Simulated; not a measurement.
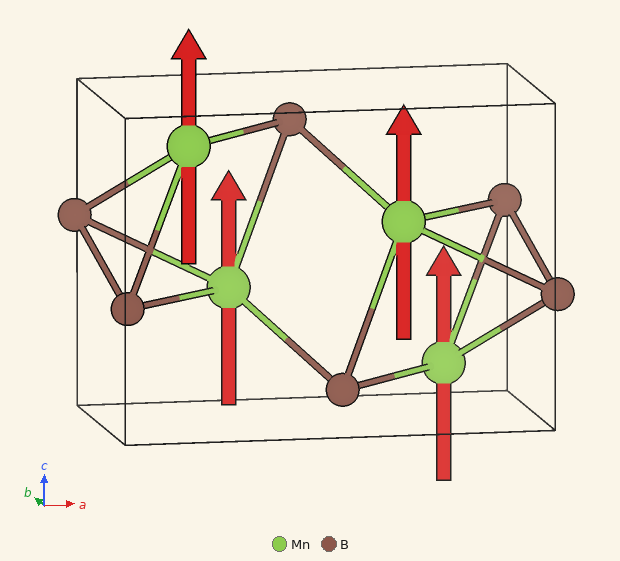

Ball-and-stick representation of a periodic structure, projected slightly off an axis. Lines trace the edges of the simulation cell. Arrows are the site magnetic moments above 0.25 μB (those induced on non-metal atoms are left out); longer means larger, and red and blue are up and down (without spin-orbit coupling the axis itself is arbitrary).

This is the state reached for MnB. Level of theory and settings: unnamed code, DFT PBEsol, scalar-relativistic, plane waves, PAW, a 420 eV plane-wave basis, an 8×12×10 mesh of k-points, Gaussian smearing of 0.1 eV, collinear spins.

Q: Describe the spin arrangement.

A: Ferromagnetic (within this cell). Site moments: 4 Mn +1.8 μB. The net spin moment of the whole cell is 7.3 μB.

The initial geometry was a structure as deposited in the Crystallography Open Database. Earlier steps of the study may have refined or changed the cell and positions. It was run through an electronic-structure code as a DFT input.

At this level of theory the cell isn't at rest (stretched, at -8 GPa), so its distances can differ from those at equilibrium, the more so the softer the solid, and its magnetic state may change on relaxation.

Timing: the PBEsol single point behind this (8 atoms in its input) took 3.1 min of wall time on one thread of AMD EPYC 9R45 (Zen 5), with a peak memory of 1.3 GiB. The command was `dft run input.yaml --threads 1 --pin off --max-ram 2560MiB --backend cpu --events-out ev --progress --plain --runs-dir out`. The host was shared, so the time is rough. The program was a development build.
